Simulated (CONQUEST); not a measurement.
## Energy of P along an even scaling of the cell

System: P (R-3m, 12 atoms in the cell).
Method: Kohn-Sham DFT of a periodic cell, PBE, PseudoDojo NC PBE, no spin polarisation (CONQUEST 1.3).

The 7 runs differ only in the geometry, by an even scaling of the cell at fixed fractional positions. The structure derives from a Materials Project entry.

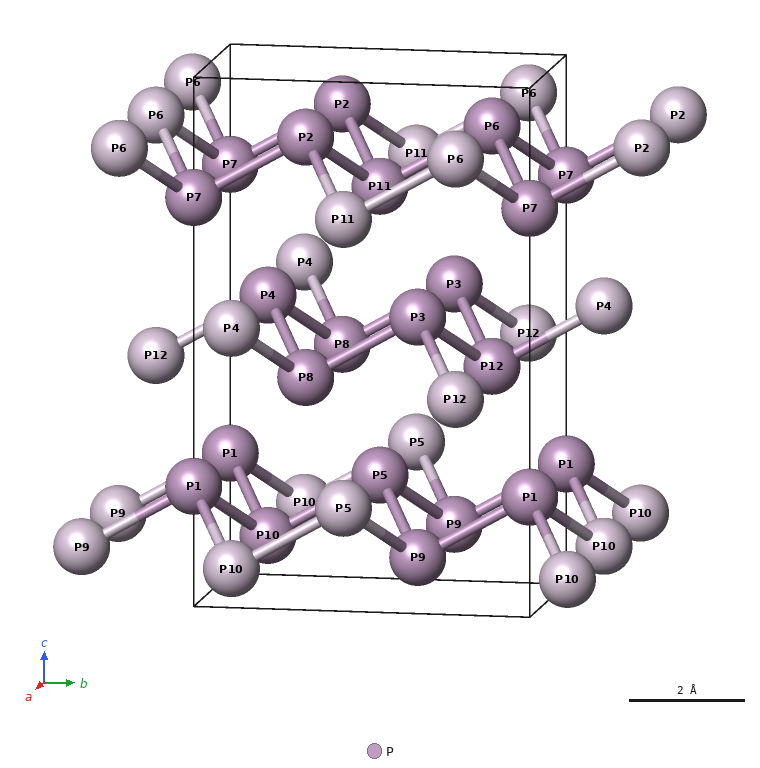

Figure 1. The structure of run 4 (ball-and-stick view of the cell of the calculation, seen slightly off an axis; neighbours outside the cell are drawn fainter; atoms are numbered from 1 in the order of the input).

### Input of run 4
```
IO.Title P
IO.Coordinates coords.dat
IO.FractionalAtomicCoords T
IO.Iprint 2
IO.Iprint_init 1
General.NumberOfSpecies 1
General.PseudopotentialType hamann
AtomMove.TypeOfRun static
AtomMove.FullStress T
Grid.PointsAlongX 36
Grid.PointsAlongY 60
Grid.PointsAlongZ 96
DM.SolutionMethod diagon
Diag.MPMesh T
Diag.GammaCentred T
Diag.MPMeshX 8
Diag.MPMeshY 5
Diag.MPMeshZ 3
Diag.kT 0.00183747
minE.SCTolerance 1e-6
SC.MaxIters 100
IO.AtomChargeOutput T
%block ChemicalSpeciesLabel
1 30.970 P
%endblock
```

Command:
```bash
Conquest
```

Lattice vectors (Å) and fractional positions of run 4:
```
   3.451450    0.000000    0.000000
   0.000000    5.978087    0.000000
   0.000000    0.000000    9.389040
P   0.000000  0.000000  0.227080
P   0.000000  0.333333  0.893747
P   0.000000  0.666667  0.560414
P   0.500000  0.166667  0.560414
P   0.500000  0.500000  0.227080
P   0.500000  0.833333  0.893747
P   0.000000  0.000000  0.772920
P   0.000000  0.333333  0.439586
P   0.000000  0.666667  0.106253
P   0.500000  0.166667  0.106253
P   0.500000  0.500000  0.772920
P   0.500000  0.833333  0.439586
```

Run 6 has the same physical settings and fractional positions; its lattice vectors (Å) are:
```
   3.496869    0.000000    0.000000
   0.000000    6.056755    0.000000
   0.000000    0.000000    9.512594
```

### Results, with one run withheld

| run | volume per atom (Å³) | free energy per atom, from the lowest run given (meV) | pressure (GPa) |
| --- | --- | --- | --- |
| 1 | 15.175 | 44.24 | 10.09 |
| 2 | 15.498 | 26.45 | 7.62 |
| 3 | 15.821 | 13.29 | 5.39 |
| 4 | 16.144 | 4.62 | 3.29 |
| 5 | 16.467 | 0.00 | 1.41 |
| 6 | 16.789 | ? | ? |
| 7 | 17.112 | 1.26 | −1.98 |

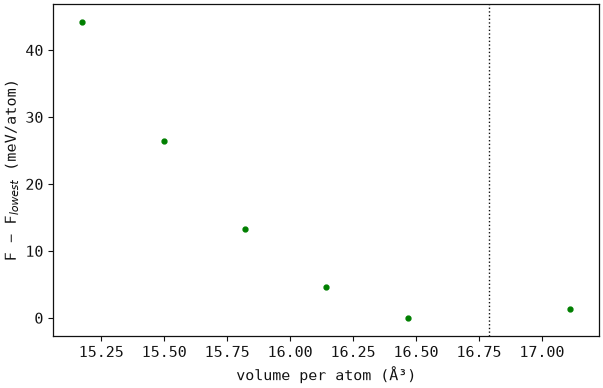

Figure 2. Free energy per atom of the runs given; the dotted line marks run 6.

What should run 6 give?

A cubic polynomial in V^(−2/3) (the Birch–Murnaghan form), fitted to the 6 runs given, misses them by at most 0.05 meV per atom. With x = V^(−2/3) − 0.15739 Å⁻², it reads F = 7.6064 + 3896.7 x + 4.3209e+05 x² − 5.7221e+05 x³ (meV per atom). At run 6 it gives −1.06 meV per atom, and the run itself gives −1.11. The slope of the fit gives a pressure −dF/dV of −0.35 GPa there, and the run prints −0.27 GPa. The two needn't agree exactly: the fit is approximate, and the printed stress is taken on a finite basis. The fit has its minimum at 16.723 Å³ per atom, where V d²F/dV² gives 87.6 GPa. Cell shape and fractional positions are held, so this is the stiffness under even scaling; the relaxed bulk modulus wasn't computed.

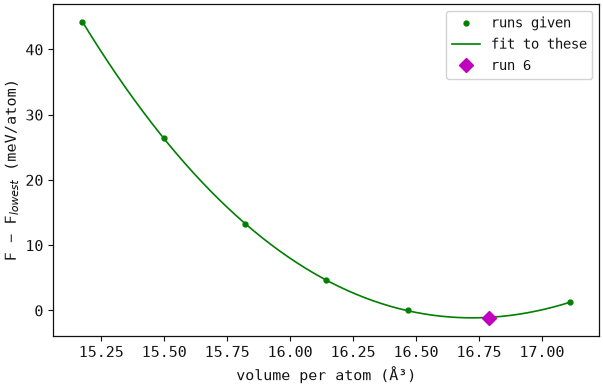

Figure 3. The fit and the withheld run.

### Some lines of the output (run 6)
```
[...]
      Using Fermi-Dirac smearing
          Free Energy (E-TS)               :       -83.018417193035262 Ha
          DFT Total Energy                 :       -83.014428003660626 Ha
          Free Energy (E-TS)               :       -83.016242340618618 Ha
          DFT Total Energy                 :       -83.014992946496776 Ha
          Free Energy (E-TS)               :       -83.015688963138757 Ha
          DFT Total Energy                 :       -83.015035748043360 Ha
          Free Energy (E-TS)               :       -83.015685788964674 Ha
          DFT Total Energy                 :       -83.015036419714562 Ha
          Free Energy (E-TS)               :       -83.015685204643660 Ha
          DFT Total Energy                 :       -83.015036825210643 Ha
      | Free Energy as E-TS      =       -83.015685204643660 Ha
      |* DFT total energy        =       -83.015036825210643 Ha
    force: Average pressure:     -0.26969262 GPa
```

Notes: With a small basis of atomic orbitals these values can differ much from converged plane-wave results.

Cost: 7 timed runs behind this (PBE equation of state) took 58 to 68 s of wall time each (median 63 s), on one thread of AMD EPYC 9R14 (Zen 4). The hosts were shared with other jobs.
